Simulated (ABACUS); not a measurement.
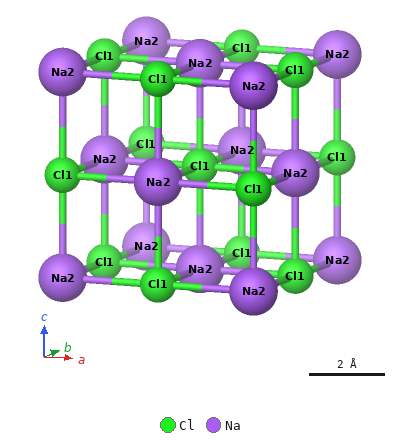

Fig. 1: The structure (ball-and-stick view of the cell 4 times as large as that of the calculation, set on its symmetry axes, seen slightly off an axis; atoms are numbered from 1 in the order of the input). Near neighbours in the crystal (not all of them lie inside the picture): Cl has 6 Na at 2.79 Å; Na has 6 Cl at 2.79 Å.

Band-structure run of NaCl (part 1 of 2)

NaCl (Fm-3m, 2 atoms in the cell), computed with Kohn-Sham DFT of a periodic cell, HCTH407, PseudoDojo NC SR 0.4.1 PBE standard, no spin polarisation (ABACUS 3.10.1).

The structure derives from a Materials Project entry.

The program's output:
```
ABACUS v3.10.1

               Atomic-orbital Based Ab-initio Computation at UStc

 ------------------------------------------------------------------------------------

 READING GENERAL INFORMATION
                           global_out_dir = OUT.NaCl/
                           global_in_card = INPUT
                               pseudo_dir = ./
                              orbital_dir =
                                    DSIZE = 4
                                    GSIZE = 1

 READING UNITCELL INFORMATION
                                    ntype = 2
                  lattice constant (Bohr) = 1.88973
              lattice constant (Angstrom) = 1

 READING ATOM TYPE 1
                               atom label = Cl
                      L=0, number of zeta = 1
                      L=1, number of zeta = 1
                      L=2, number of zeta = 1
             number of atom for this type = 1

 READING ATOM TYPE 2
                               atom label = Na
                      L=0, number of zeta = 1
                      L=1, number of zeta = 1
                      L=2, number of zeta = 1
             number of atom for this type = 1

                        TOTAL ATOM NUMBER = 2
DIRECT COORDINATES
    atom                   x                   y                   z     mag                  vx                  vy                  vz
taud_Cl1            0.5000000000        0.5000000000        0.5000000000  0.0000        0.0000000000        0.0000000000        0.0000000000
taud_Na1            0.0000000000        0.0000000000        0.0000000000  0.0000        0.0000000000        0.0000000000        0.0000000000

                          Volume (Bohr^3) = 294.398
                             Volume (A^3) = 43.6253

 Lattice vectors: (Cartesian coordinate: in unit of a_0)
                   +0            +2.79406            +2.79406
             +2.79406                  +0            +2.79406
             +2.79406            +2.79406                  +0
 Reciprocal vectors: (Cartesian coordinate: in unit of 2 pi/a_0)
            -0.178951           +0.178951           +0.178951
            +0.178951           -0.178951           +0.178951
            +0.178951           +0.178951           -0.178951
 The esolver type has been set to : ksdft_pw

                PAO radial cut off (Bohr) = 10

 Read in pseudopotential file is Cl.upf
                     pseudopotential type = NC
          exchange-correlation functional = PBE
                 nonlocal core correction = 1
                        valence electrons = 7
                                     lmax = 2
                           number of zeta = 2
                     number of projectors = 6
                           L of projector = 0
                           L of projector = 0
                           L of projector = 1
                           L of projector = 1
                           L of projector = 2
                           L of projector = 2
 XC functional updated to : GGA_XC_HCTH_407
          exchange-correlation functional = GGA_XC_HCTH_407
                PAO radial cut off (Bohr) = 10

 Read in pseudopotential file is Na.upf
                     pseudopotential type = NC
          exchange-correlation functional = PBE
                 nonlocal core correction = 0
                        valence electrons = 9
                                     lmax = 1
                           number of zeta = 3
                     number of projectors = 4
                           L of projector = 0
                           L of projector = 0
                           L of projector = 1
                           L of projector = 1
 XC functional updated to : GGA_XC_HCTH_407
          exchange-correlation functional = GGA_XC_HCTH_407
     initial pseudo atomic orbital number = 9

 SETUP THE ELECTRONS NUMBER
            electron number of element Cl = 7
      total electron number of element Cl = 7
            electron number of element Na = 9
      total electron number of element Na = 9
            AUTOSET number of electrons:  = 16
                           occupied bands = 8
                                   NBANDS = 18
                                   NLOCAL = 18

%%%%%%%%%%%%%%%%%%%%%%%%%%%%%%%%%%%%%%%%%%%%%%%%%%%%%%%%%%%%%%%%%%%%%%%%%%%%%%%%%%%%%%%%%%%%%%%%%%%%%%%%%%
 Warning: the number of valence electrons in pseudopotential > 1 for Na: [Ne] 3s1
 Pseudopotentials with additional electrons can yield (more) accurate outcomes, but may be less efficient.
 If you're confident that your chosen pseudopotential is appropriate, you can safely ignore this warning.
%%%%%%%%%%%%%%%%%%%%%%%%%%%%%%%%%%%%%%%%%%%%%%%%%%%%%%%%%%%%%%%%%%%%%%%%%%%%%%%%%%%%%%%%%%%%%%%%%%%%%%%%%%

 SETUP THE PLANE WAVE BASIS
 energy cutoff for charge/potential (unit:Ry) = 356
            fft grid for charge/potential = [ 45, 45, 45 ]
                        fft grid division = [ 1, 1, 1 ]
        big fft grid for charge/potential = [ 45, 45, 45 ]
                                     nbxx = 91125
                                     nrxx = 91125

 SETUP PLANE WAVES FOR CHARGE/POTENTIAL
                    number of plane waves = 33487
                         number of sticks = 1369

 PARALLEL PW FOR CHARGE/POTENTIAL
     PROC   COLUMNS(POT)             PW
        1           1369          33487
 --------------- sum -------------------
        1           1369          33487
                            number of |g| = 338
                                  max |g| = 32.1515
                                  min |g| = 0

----------- Double Check Mixing Parameters Begin ------------
mixing_type: broyden
mixing_beta: 0.7
mixing_gg0: 1
mixing_gg0_min: 0.1
mixing_ndim: 8
----------- Double Check Mixing Parameters End ------------

 LATTICE VECTORS: (CARTESIAN COORDINATE: IN UNIT OF A0)
                   +0            +2.79406            +2.79406
             +2.79406                  +0            +2.79406
             +2.79406            +2.79406                  +0
                       right hand lattice = 1
                                   NORM_A = 3.9514
                                   NORM_B = 3.9514
                                   NORM_C = 3.9514
                           ALPHA (DEGREE) = 60
                           BETA  (DEGREE) = 60
                           GAMMA (DEGREE) = 60

 The lattice vectors have been changed (STRU_SIMPLE.cif)

(for optimal symmetric configuration:)
                             BRAVAIS TYPE = 3
                     BRAVAIS LATTICE NAME = 03. Cubic F (face-centered)
                                    ibrav = 3
                                    IBRAV = 3
                                  BRAVAIS = FACE CENTERED CUBIC
                       LATTICE CONSTANT A = 5.58813
Original cell was already a primitive cell.
                        ROTATION MATRICES = 48
              PURE POINT GROUP OPERATIONS = 48
                   SPACE GROUP OPERATIONS = 48
                              POINT GROUP = O_h
               POINT GROUP IN SPACE GROUP = O_h

 SETUP K-POINTS
                                    nspin = 1
                   Input type of k points = Monkhorst-Pack(Gamma)
                                   nkstot = 216
                       right hand lattice = 1
(for reciprocal lattice: )
                             BRAVAIS TYPE = 2
                     BRAVAIS LATTICE NAME = 02. Cubic I (body-centered)
                                    ibrav = 2
                       right hand lattice = 1
(for k-lattice: )
                             BRAVAIS TYPE = 2
                     BRAVAIS LATTICE NAME = 02. Cubic I (body-centered)
                                    ibrav = 2
                       right hand lattice = 1
                        ROTATION MATRICES = 48
                               nkstot_ibz = 16
K-POINTS REDUCTION ACCORDING TO SYMMETRY
     IBZ    DIRECT_X    DIRECT_Y    DIRECT_Z  WEIGHT  ibz2bz
       1  0.00000000  0.00000000  0.00000000  0.0046       0
       2  0.16666667  0.16666667  0.16666667  0.0370       1
       3  0.33333333  0.33333333  0.33333333  0.0370       2
       4  0.50000000  0.50000000  0.50000000  0.0185       3
       5  0.16666667  0.16666667  0.00000000  0.0278       7
       6  0.33333333  0.33333333  0.16666667  0.1111       8
       7  0.50000000  0.50000000  0.33333333  0.1111       9
       8  0.50000000  0.33333333  0.33333333  0.1111      10
       9  0.33333333  0.16666667  0.16666667  0.0556      11
      10  0.33333333  0.33333333  0.00000000  0.0278      14
      11  0.50000000  0.50000000  0.16666667  0.1111      15
      12 -0.33333333  0.33333333  0.33333333  0.0556      16
      13  0.50000000  0.50000000  0.00000000  0.0139      21
      14  0.50000000  0.33333333  0.16666667  0.1111      51
      15  0.50000000  0.33333333 -0.33333333  0.1111      52
      16  0.50000000  0.33333333 -0.16666667  0.0556      58

                               nkstot now = 16
[... K-POINTS DIRECT COORDINATES: 16 rows ...]

           k-point number in this process = 4
       minimum distributed K point number = 4
[... stars of the k points ...]

[... K-POINTS CARTESIAN COORDINATES: 4 rows ...]

[... K-POINTS DIRECT COORDINATES: 4 rows ...]

 SETUP PLANE WAVES FOR WAVE FUNCTIONS
     energy cutoff for wavefunc (unit:Ry) = 89
              fft grid for wave functions = [ 45, 45, 45 ]
                    number of plane waves = 4909
                         number of sticks = 379

 PARALLEL PW FOR WAVE FUNCTIONS
     PROC   COLUMNS(POT)             PW
        1            379           4909
 --------------- sum -------------------
        1            379           4909

 SETUP NONLOCAL PSEUDOPOTENTIALS IN PLANE WAVE BASIS
 Cl non-local projectors:
 projector 1 L=0
 projector 2 L=0
 projector 3 L=1
 projector 4 L=1
 projector 5 L=2
 projector 6 L=2
 Na non-local projectors:
 projector 1 L=0
 projector 2 L=0
 projector 3 L=1
 projector 4 L=1
      TOTAL NUMBER OF NONLOCAL PROJECTORS = 26

 Init Non-Local PseudoPotential table :
 Init Non-Local-Pseudopotential done.

                                     npwx = 4279

 Make real space PAO into reciprocal space.
       max mesh points in Pseudopotential = 1001
     dq(describe PAO in reciprocal space) = 0.01
                                    max q = 1136

 number of pseudo atomic orbitals for Cl is 2

 number of pseudo atomic orbitals for Na is 3
WARNING: norm of atomic wavefunction # 3 of atomic type Na is 0.996862, renormalized

 -------------------------------------------
 SELF-CONSISTENT
 -------------------------------------------
                                 init_chg = atomic

 PW ALGORITHM --------------- ION=   1  ELEC=   1--------------------------------
 Notice: Threshold on eigenvalues was too large.
 hsover_error=0.16 > DRHO=0.0878279
 Origin diag ethr = 0.01
 New diag ethr = 0.000548925

 Density error is 0.0870487629881
                          Error Threshold = 0.000548924686959
----------------------------------------------------------
     Energy           Rydberg                 eV
----------------------------------------------------------
 E_KohnSham     -125.1948178864      -1703.3628833267
 E_Harris       -124.6969289902      -1696.5887573676
 E_Fermi        0.1554260205         2.1146794967
----------------------------------------------------------

 PW ALGORITHM --------------- ION=   1  ELEC=   2--------------------------------

 Density error is 0.00399392957727
                          Error Threshold = 0.000544054768675
----------------------------------------------------------
     Energy           Rydberg                 eV
```

Hardware: the HCTH407 band structure behind this (2 atoms in its input), on 4 MPI ranks of Intel Xeon 6975P-C (Granite Rapids). Launch command: `OMP_NUM_THREADS=1 mpirun -np 4 abacus > log`.
